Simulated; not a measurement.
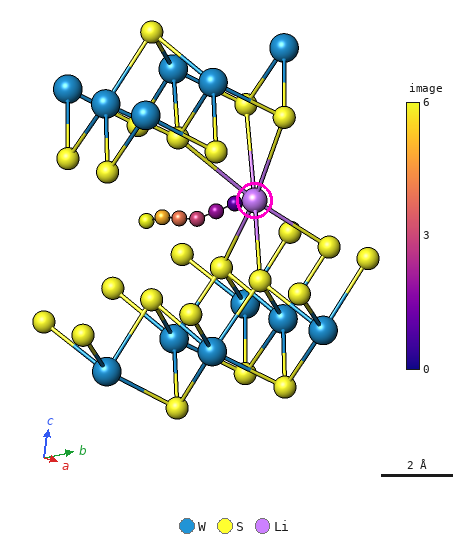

A search for the minimum-energy path of a defect cell of composition LiW₄S₈ (13 atoms in the cell) by the nudged elastic band. Images are numbered from 0 (start) to 6 (end). The start is drawn whole; smaller spheres mark the moving atoms (Li) in the later images, joined by lines and coloured by the number of the image. A ball-and-stick model of the atoms within 5.8 Å of the middle of the path, seen slightly off an axis. The moving atom is ringed, with any periodic copies. Bonds to atoms that aren't drawn are left out.

Level of theory: DFT PBE, scalar-relativistic, plane waves, PAW.

Input file:
```yaml
crystal:
  lattice:
    - [3.187747423, 5.5213404984, 0.0]
    - [6.375494846, 0.0, 0.0]
    - [3.187747423, 1.8404468328, -7.4744429926]
  atoms:
    - { symbol: W, position: [0.0025433316, 0.0029025082, 0.9942098079] }
    - { symbol: W, position: [0.0091854339, 0.4960201952, 0.9990154346] }
    - { symbol: W, position: [0.4960254206, 0.0094316002, 0.9990211147] }
    - { symbol: W, position: [0.4969307871, 0.4966528999, 0.9990252939] }
    - { symbol: S, position: [0.4058313372, 0.4060072188, 0.7839347791] }
    - { symbol: S, position: [0.4108405498, 0.902021097, 0.7863555215] }
    - { symbol: S, position: [0.9020115711, 0.4110269934, 0.7861486517] }
    - { symbol: S, position: [0.9019173447, 0.9019670192, 0.7868501465] }
    - { symbol: S, position: [0.2621812862, 0.2624008748, 0.2148666914] }
    - { symbol: S, position: [0.2631830965, 0.7647405427, 0.208390069] }
    - { symbol: S, position: [0.7647133427, 0.2631558965, 0.2085431915] }
    - { symbol: S, position: [0.7650848996, 0.7650265045, 0.2079206134] }
    - { symbol: Li, position: [0.8449777665, 0.8433744984, 0.4666364047] }
basis:
  ecutwfc: 420
  xc_grid: 2
kpoints:
  mp_grid: { grid: [3, 3, 3], shift: [0.0, 0.0, 0.0] }
hamiltonian:
  xc: pbe
scf:
  occupations: { method: gaussian, width: 0.02 }
output:
  forces: true
neb:
  images: 5
  f_tol: 0.05
  max_iterations: 70
  order_check: false
  final_atoms:
    - { symbol: W, position: [0.0091854339, -0.0039798048, 0.9990154346] }
    - { symbol: W, position: [0.0025433316, 0.5029025082, 0.9942098079] }
    - { symbol: W, position: [0.4969307871, -0.0033471001, 0.9990252939] }
    - { symbol: W, position: [0.4960254206, 0.5094316002, 0.9990211147] }
    - { symbol: S, position: [0.4108405498, 0.402021097, 0.7863555215] }
    - { symbol: S, position: [0.4058313372, 0.9060072188, 0.7839347791] }
    - { symbol: S, position: [0.9019173447, 0.4019670192, 0.7868501465] }
    - { symbol: S, position: [0.9020115711, 0.9110269934, 0.7861486517] }
    - { symbol: S, position: [0.2631830965, 0.2647405427, 0.208390069] }
    - { symbol: S, position: [0.2621812862, 0.7624008748, 0.2148666914] }
    - { symbol: S, position: [0.7650848996, 0.2650265045, 0.2079206134] }
    - { symbol: S, position: [0.7647133427, 0.7631558965, 0.2085431915] }
    - { symbol: Li, position: [0.8449777665, 0.3433744984, 0.4666364047] }
```

Launched with:
```bash
dft run input.yaml --threads 4 --pin off --max-ram 10240MiB --backend cpu --events-out ev --progress --plain --runs-dir out
```

### What moves, how far, and at what cost in energy?

The Li atom travels furthest, 3.19 Å from end to end, along −b, on a path that bends up to 0.79 Å away from the straight line. At the highest image its nearest neighbour (S) is 2.45 Å away, against 2.66 Å at the start, and the surrounding atoms stand up to 0.08 Å off the mean of their end positions. The barrier is about 0.058 eV in both directions, with image 3 at the top; the ends have the same energy. The band is converged.

Limits of the set-up: the cell has an odd number of electrons but was run without spin polarisation; the periodic images lie only 6.4 Å apart, so the values are limited by the cell's size.

A run of the PBE path search behind this (13 atoms in its input) took 5.4 min of wall time on 4 threads of Arm Neoverse V2, with a peak memory of 1.7 GiB. The host was shared with other jobs. The program was a development build.
